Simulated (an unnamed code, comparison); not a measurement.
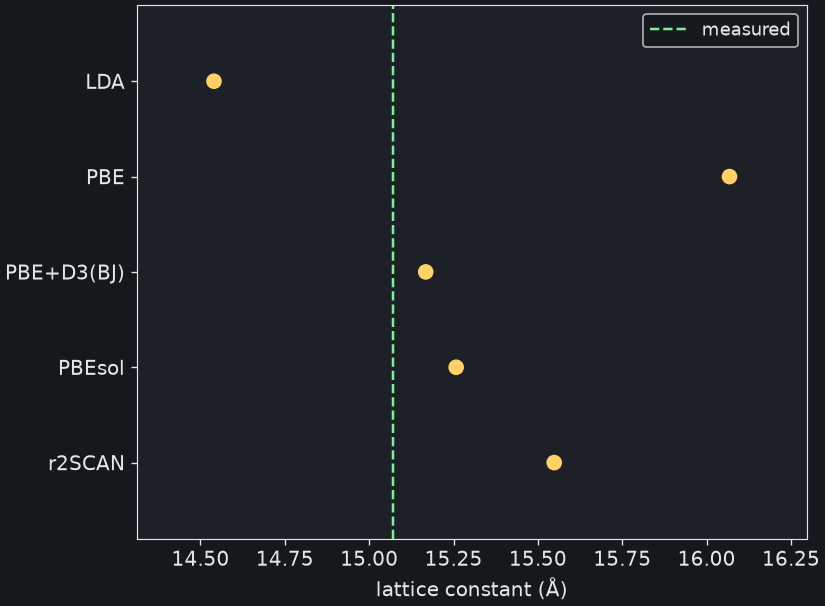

**Figure.** Lattice constant c (I4/mcm, standard setting) by several levels of theory beside the measured value for CsPb₂Br₅ (tetragonal layered), space group I4/mcm (No. 140).

The measurement: powder X-ray diffraction; matrix of sonochemically grown microcrystals with embedded CsPbBr3 nanocrystals.

Settings: LDA: 420 eV, k mesh 4×4×4, own relaxed cell; PBE: 420 eV, k mesh 4×4×4, own relaxed cell; PBE+D3(BJ): 420 eV, k mesh 4×4×4, own relaxed cell; PBEsol: 420 eV, k mesh 4×4×4, own relaxed cell; r2SCAN: 500 eV, k mesh 4×4×4, own relaxed cell.

The measured value is 15.07 Å. Nearest: PBE+D3(BJ). From nearest to farthest: PBE+D3(BJ) 15.17 (+0.6 %); PBEsol 15.26 (+1.2 %); r2SCAN 15.55 (+3.2 %); LDA 14.54 (−3.5 %); PBE 16.07 (+6.6 %) (values in Å). The measurement lies within the span of the levels: LDA falls short and PBE overshoots, the usual pattern of over- and underbinding; PBE lacks the dispersion attraction, which the corrected levels supply.

How it was computed, with the unnamed code: density functional and related methods for the ideal system with static nuclei, beside a published experiment.

Keep in mind: about the measurement: Mixed-phase sample: CsPb2Br5 in composite with CsPbBr3; no refinement described, may follow a reference pattern; about the measurement and the calculation: same lattice constant along the layer stacking of the same I4/mcm phase; measured on a composite powder, presumably at room temperature, and possibly taken from a reference pattern.

Notes kept with the whole set of runs made for this paper; some concern runs or levels that aren't shown here:
- Cells, moduli and phonons were computed without spin-orbit coupling.

Wall times with 16 atoms in the input, where recorded: PBE cell relaxation, 20 s; PBEsol cell relaxation, 57 s; PBE+D3(BJ) cell relaxation, 66 s; LDA cell relaxation, 68 s; r2SCAN cell relaxation, 2.5 min. They ran on 8 threads of Arm Neoverse V1 or Intel Xeon 6975P-C (Granite Rapids). Launch command: `dft run input.yaml --threads 8 --pin off --max-ram 22528MiB --backend cpu --events-out ev --progress --plain --runs-dir out`. The times give a sense of scale, and aren't a controlled comparison. The hosts were shared, so the times are rough. The unnamed code was a development build.
